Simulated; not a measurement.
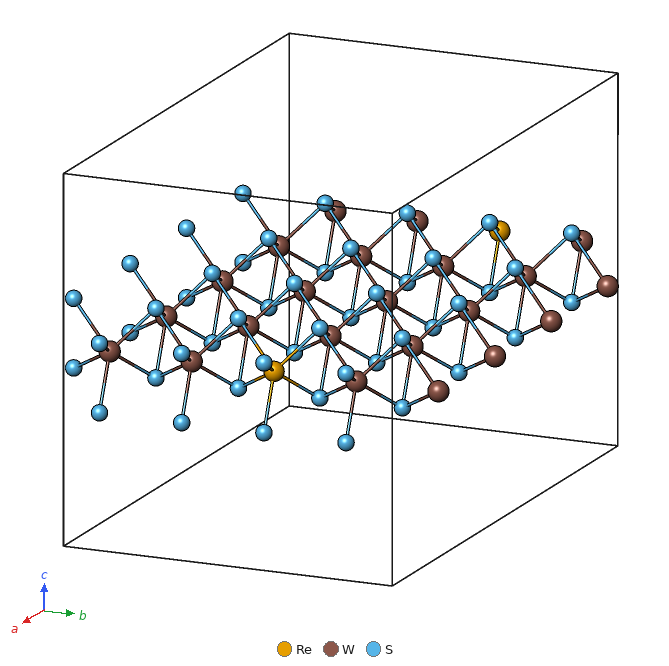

The image is a ball-and-stick drawing of a crystal, viewed from a general direction. The simulation cell is drawn as a box. Periodic images bonded to atoms of the box are shown as well. Cell: a = 12.639 Å, b = 12.639 Å, c = 16.939 Å, α = 90.00°, β = 90.00°, γ = 120.00°.

In words:

- The solid is ReW15S32.
- With Z = 1, the cell contains 1 Re, 15 W, 32 S.
- Re bonds to six S in a trigonal prismatic arrangement at about 2.4 Å. The W atoms are each bonded to six S in a trigonal prismatic arrangement at about 2.4 Å. Some metal-metal contacts may not be counted.
- As the bonds are drawn, the neighbour counts come to S 3. Some metal-metal contacts may not be counted.
- The contacts within bonding distance build ReW15S32 layers parallel to (001).

The cell started as a structure listed in the Materials Project, repeated into a supercell with a point defect put in. The atoms were relaxed in a fixed cell with DFT PBE+D3(BJ), scalar-relativistic, plane waves, PAW.

Timing: a run of the PBE+D3(BJ) relaxation behind this (48 atoms in its input) took 78 s on 4 threads of Arm Neoverse V2, with a peak memory of 3.7 GiB. The host was shared, so the time is rough. The program was a development build.
